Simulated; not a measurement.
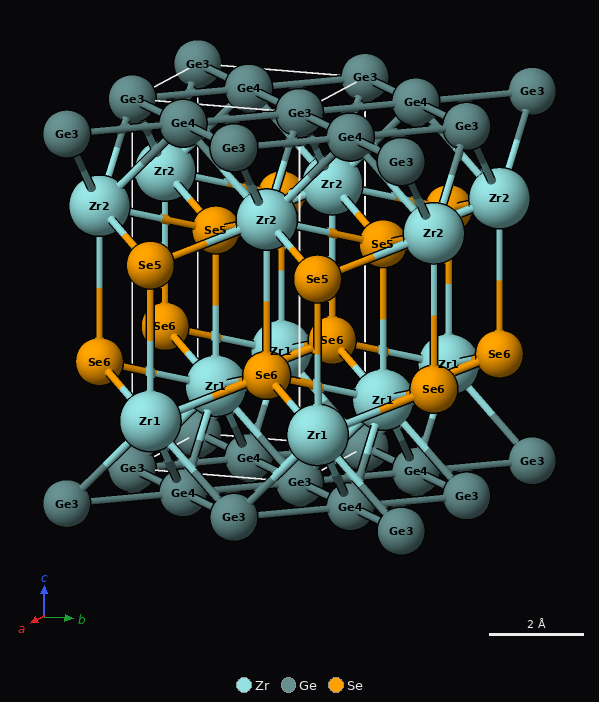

**Figure 1.** The structure as given in the input (ball-and-stick view of the cell of the calculation, repeated 2 × 2 × 1, seen slightly off an axis; atoms are numbered from 1 in the order of the input).

**Two runs on ZrGeSe**

System: ZrGeSe (P4/nmm, 6 atoms in the cell).
Method of run A: DFT, PBE, plane waves, PAW, Ueff = 8 eV on Zr d, no spin polarisation.

The structure derives from an entry of the Crystallography Open Database. Text and figures count atoms from 1; the logs count them from 0 in places.

## Input, run A
```yaml
crystal:
  lattice:
    - [3.8534301, 0.0, 0.0]
    - [0.0, 3.8534301, 0.0]
    - [0.0, 0.0, 8.1105496]
  atoms:
    - { symbol: Zr, position: [0.0, 0.5, 0.2418564355] }
    - { symbol: Zr, position: [0.5, 0.0, 0.7581435645] }
    - { symbol: Ge, position: [0.0, 0.0, 0.0] }
    - { symbol: Ge, position: [0.5, 0.5, 0.0] }
    - { symbol: Se, position: [0.0, 0.5, 0.6635853649] }
    - { symbol: Se, position: [0.5, 0.0, 0.3364146351] }
basis:
  ecutwfc: 420
kpoints:
  mp_grid: { grid: [10, 10, 6] }
hamiltonian:
  xc: pbe
  hubbard: { sites: [{ species: Zr, l: d, u_eff: 8.0 }], double_counting: fll }
scf:
  occupations: { method: gaussian, width: 0.1 }
output:
  forces: true
  eigenvalues: true
  stress: true
```

Launched with:
```bash
dft run input.yaml --threads 1 --pin off --max-ram 2560MiB --backend cpu --events-out ev --progress --plain --runs-dir out
```

Hardware: 1 thread of AMD EPYC (Zen 3), 192 GiB of memory available, shared host.

## Output, shortened to warnings, some set-up lines, iterations and results (run A)
```
Basis set: ecut = 420 eV, 2363 PW (Γ), exchange–correlation on 54×54×120 points (8 copies of the dense FFT grid, shifted against one another)
Symmetry: 16 space group operations
k-points: 84 of 600
Initial density: superposition of atomic densities (chi_scale 0.1, normalization cell, long waves of neutral atoms under a Hubbard term (reshape's long-wave potential 0.38 eV rms, cloud 2.95 Å wide))
[...]
SCF iter   1: F=—  HF=-27889.248750 eV  |F-HF|=—  |Δ(HF+E_count)|=         —  Δρ=6.04e-2  dr2=2.98e1  ethr=3.10e-3  ⟨swp⟩=6.1  Hψ=16327  notcnv=0  defer=2
SCF iter   2: F=—  HF=-27886.981742 eV  |F-HF|=—  |Δ(HF+E_count)|=    2.27e0  Δρ=3.69e-2  dr2=1.30e1  ethr=3.10e-3  ⟨swp⟩=3.0  Hψ=6470  notcnv=0  defer=149
SCF iter   3: F=—  HF=-27885.252076 eV  |F-HF|=—  |Δ(HF+E_count)|=    1.73e0  Δρ=1.45e-2  dr2=1.68e0  ethr=3.10e-3  ⟨swp⟩=3.0  Hψ=9393  notcnv=0  defer=149
SCF iter   4: F=—  HF=-27885.014956 eV  |F-HF|=—  |Δ(HF+E_count)|=   2.37e-1  Δρ=9.74e-3  dr2=2.73e-1  ethr=2.00e-3  ⟨swp⟩=3.5  Hψ=8931  notcnv=0  defer=136
SCF iter   5: F=—  HF=-27885.055222 eV  |F-HF|=—  |Δ(HF+E_count)|=   4.03e-2  Δρ=4.09e-3  dr2=5.69e-2  ethr=3.25e-4  ⟨swp⟩=3.5  Hψ=7751  notcnv=0  defer=137
SCF iter   6: F=—  HF=-27885.048784 eV  |F-HF|=—  |Δ(HF+E_count)|=   6.44e-3  Δρ=1.90e-3  dr2=5.11e-3  ethr=6.77e-5  ⟨swp⟩=2.1  Hψ=7124  notcnv=0  defer=135
SCF iter   7: F=—  HF=-27885.046817 eV  |F-HF|=—  |Δ(HF+E_count)|=   1.97e-3  Δρ=8.79e-4  dr2=1.51e-3  ethr=6.08e-6  ⟨swp⟩=2.0  Hψ=7784  notcnv=0  defer=135
SCF iter   8: F=—  HF=-27885.047221 eV  |F-HF|=—  |Δ(HF+E_count)|=   4.04e-4  Δρ=3.30e-4  dr2=2.35e-4  ethr=1.80e-6  ⟨swp⟩=2.1  Hψ=5775  notcnv=0  defer=135
SCF iter   9: F=—  HF=-27885.047297 eV  |F-HF|=—  |Δ(HF+E_count)|=   7.55e-5  Δρ=1.63e-4  dr2=5.81e-5  ethr=2.80e-7  ⟨swp⟩=2.0  Hψ=4998  notcnv=0  defer=135
SCF iter  10: F=—  HF=-27885.047309 eV  |F-HF|=—  |Δ(HF+E_count)|=   1.24e-5  Δρ=4.22e-5  dr2=5.22e-6  ethr=6.92e-8  ⟨swp⟩=2.0  Hψ=5961  notcnv=0  defer=135
SCF iter  11: F=—  HF=-27885.047309 eV  |F-HF|=—  |Δ(HF+E_count)|=   3.78e-7  Δρ=8.64e-6  dr2=1.44e-7  ethr=6.21e-9  ⟨swp⟩=2.0  Hψ=5167  notcnv=0  defer=135
SCF iter  12: F=-27885.047309 eV  HF=-27885.047309 eV  |F-HF|=2.79e-9  |Δ(HF+E_count)|=   2.83e-8  Δρ=2.39e-6  dr2=8.29e-9  ethr=1.19e-10  ⟨swp⟩=11.0  Hψ=18307  notcnv=0
SCF 1 converged in 12 iterations: F = -27885.047309 eV  dr2 = 8.29e-9
SCF converged after 12 iterations
Free energy (F): -27885.047309 eV
Harris-Foulkes:  -27885.047309 eV  (|F-HF|=2.79e-9)
Internal energy: -27885.040683 eV  (E = F + TS)
E sigma→0 (E₀):  -27885.043996 eV
Entropy (-TS):   -0.006626 eV (-1.104 meV/atom)
Fermi energy:    13.395324 eV
--- Per-component energies (eV) ---
  E_band       = -1020.159379
  E_kinetic    = 1133.930974
  E_local      = -10481.341872  (includes V_loc(G=0)·N_el)
  E_nonlocal   = -200.623301
  E_hartree    = 4788.544020
  E_xc         = -689.897708
  E_vxc        = -716.674785  (∫ρ·V_xc dr)
  E_hubbard    = 14.544183  (on-site DFT+U / exact-exchange correction)
  E_vhub       = 8.120563  (the Hubbard potential's part of the band-sum identity)
  E_paw        = -13765.521176  (= ΣΔE_a)
  E_vpaw       = -340.655083  (= ΣTr[D̂ρ^β])
  E_aug_tail   = -0.000388  (compensation charges beyond the density's cutoff)
  E_ewald      = -8684.675414
  E_smearing   = -0.006626  (= −TS)
  E_closure    = 0.000000  (closes the sum)
  Σ components = -27885.047309   (vs F -27885.047309, Δ=0.00e0)
--- Forces (eV/Å), atoms counted from 1 ---
  atom   1  Zr     0.00000000     0.00000000     1.84147956
  atom   2  Zr     0.00000000     0.00000000    -1.84147956
  atom   3  Ge     0.00000000     0.00000000     0.00000000
  atom   4  Ge     0.00000000     0.00000000     0.00000000
  atom   5  Se     0.00000000     0.00000000    -1.90397970
  atom   6  Se     0.00000000     0.00000000     1.90397970
  max |Σ_I F_I| component: 4.44e-16 eV/Å
--- Stress (GPa, compression-positive) ---
        7.026123       0.000000       0.000000
        0.000000       7.026123       0.000000
        0.000000       0.000000      18.877336
  P = ⅓ Tr σ = 10.9765 GPa (109.765 kbar)
Occupation matrices written to [file]
```

Run B used a changed input.

## The two runs side by side

| quantity | run A | run B |
| --- | --- | --- |
| outcome | converged | converged |
| free energy per atom (eV) | −4647.5079 | −4650.1529 |
| energy per atom, smearing taken to zero (eV) | −4647.5073 | −4650.1519 |
| gap on the mesh (eV) | 0.00 | 0.00 |
| pressure (GPa) | 10.98 | 2.58 |
| largest force (eV/Å) | 1.904 | 1.908 |
| SCF iterations | 12 | 9 |
| irreducible k-points | 84 | 84 |
| plane waves at Γ | 2363 | 2363 |
| wall time (shared host) | 50 s | 32 s |

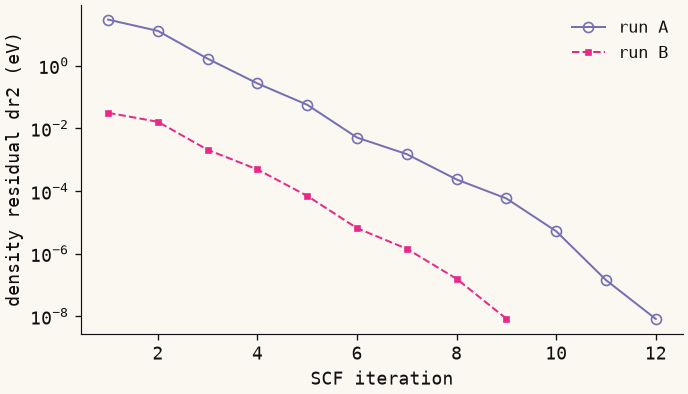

**Figure 2.** Convergence of the two runs: density residual dr2 against the SCF iteration. Run A takes 12 iterations in all, and run B takes 9.

Which change of the input explains these differences?

The change (lines with − go, lines with + come):
```diff
-  hubbard: { sites: [{ species: Zr, l: d, u_eff: 8.0 }], double_counting: fll }
```

The total energies belong to different models, so their difference says nothing on which is more stable or more accurate. The pressure goes from 10.98 to 2.58 GPa. The SCF takes 9 iterations against 12. On the same kind of shared host run B took about 0.64 times as long. The two runs start from different initial densities, which also moves the count.

## Output, shortened to warnings, some set-up lines, iterations and results (run B)
```
Basis set: ecut = 420 eV, 2363 PW (Γ), exchange–correlation on 54×54×120 points (8 copies of the dense FFT grid, shifted against one another)
Symmetry: 16 space group operations
k-points: 84 of 600
Initial density: superposition of atomic densities (neutral atoms: chi_scale 0, normalization atom), corrected by the library's trained network
[...]
SCF iter   1: F=—  HF=-27900.915729 eV  |F-HF|=—  |Δ(HF+E_count)|=         —  Δρ=3.57e-3  dr2=3.16e-2  ethr=1.77e-3  ⟨swp⟩=6.0  Hψ=16161  notcnv=0
SCF iter   2: F=—  HF=-27900.917654 eV  |F-HF|=—  |Δ(HF+E_count)|=   1.93e-3  Δρ=2.20e-3  dr2=1.63e-2  ethr=3.77e-5  ⟨swp⟩=1.0  Hψ=4965  notcnv=0
SCF iter   3: F=—  HF=-27900.917995 eV  |F-HF|=—  |Δ(HF+E_count)|=   3.41e-4  Δρ=5.81e-4  dr2=2.08e-3  ethr=1.95e-5  ⟨swp⟩=2.0  Hψ=4975  notcnv=0
SCF iter   4: F=—  HF=-27900.917548 eV  |F-HF|=—  |Δ(HF+E_count)|=   4.48e-4  Δρ=4.05e-4  dr2=4.90e-4  ethr=2.48e-6  ⟨swp⟩=2.0  Hψ=7481  notcnv=0
SCF iter   5: F=—  HF=-27900.917531 eV  |F-HF|=—  |Δ(HF+E_count)|=   1.62e-5  Δρ=1.84e-4  dr2=7.02e-5  ethr=5.84e-7  ⟨swp⟩=2.0  Hψ=4871  notcnv=0
SCF iter   6: F=—  HF=-27900.917559 eV  |F-HF|=—  |Δ(HF+E_count)|=   2.72e-5  Δρ=6.37e-5  dr2=6.55e-6  ethr=8.36e-8  ⟨swp⟩=2.0  Hψ=7503  notcnv=0
SCF iter   7: F=—  HF=-27900.917558 eV  |F-HF|=—  |Δ(HF+E_count)|=   1.04e-6  Δρ=3.40e-5  dr2=1.44e-6  ethr=7.80e-9  ⟨swp⟩=2.0  Hψ=7500  notcnv=0
SCF iter   8: F=—  HF=-27900.917559 eV  |F-HF|=—  |Δ(HF+E_count)|=   1.11e-6  Δρ=1.07e-5  dr2=1.58e-7  ethr=1.71e-9  ⟨swp⟩=2.0  Hψ=7261  notcnv=0
SCF iter   9: F=-27900.917559 eV  HF=-27900.917559 eV  |F-HF|=4.29e-9  |Δ(HF+E_count)|=   1.59e-7  Δρ=2.33e-6  dr2=8.42e-9  ethr=1.19e-10  ⟨swp⟩=8.4  Hψ=16540  notcnv=0
SCF 1 converged in 9 iterations: F = -27900.917559 eV  dr2 = 8.42e-9
SCF converged after 9 iterations
Free energy (F): -27900.917559 eV
Harris-Foulkes:  -27900.917559 eV  (|F-HF|=4.29e-9)
Internal energy: -27900.905594 eV  (E = F + TS)
E sigma→0 (E₀):  -27900.911577 eV
Entropy (-TS):   -0.011965 eV (-1.994 meV/atom)
Fermi energy:    12.839618 eV
--- Per-component energies (eV) ---
  E_band       = -1040.995743
  E_kinetic    = 1132.050062
  E_local      = -10474.707206  (includes V_loc(G=0)·N_el)
  E_nonlocal   = -195.609223
  E_hartree    = 4778.989627
  E_xc         = -687.549789
  E_vxc        = -713.919505  (∫ρ·V_xc dr)
  E_paw        = -13769.403263  (= ΣΔE_a)
  E_vpaw       = -346.789995  (= ΣTr[D̂ρ^β])
  E_aug_tail   = -0.000387  (compensation charges beyond the density's cutoff)
  E_ewald      = -8684.675414
  E_smearing   = -0.011965  (= −TS)
  E_closure    = 0.000000  (closes the sum)
  Σ components = -27900.917559   (vs F -27900.917559, Δ=0.00e0)
--- Forces (eV/Å), atoms counted from 1 ---
  atom   1  Zr     0.00000000     0.00000000     1.90844571
  atom   2  Zr     0.00000000     0.00000000    -1.90844571
  atom   3  Ge     0.00000000     0.00000000     0.00000000
  atom   4  Ge     0.00000000     0.00000000    -0.00000000
  atom   5  Se     0.00000000     0.00000000    -1.49124978
  atom   6  Se     0.00000000     0.00000000     1.49124978
  max |Σ_I F_I| component: 2.22e-16 eV/Å
--- Stress (GPa, compression-positive) ---
       -2.610229       0.000000       0.000000
        0.000000      -2.610229       0.000000
        0.000000       0.000000      12.972551
  P = ⅓ Tr σ = 2.5840 GPa (25.840 kbar)
```
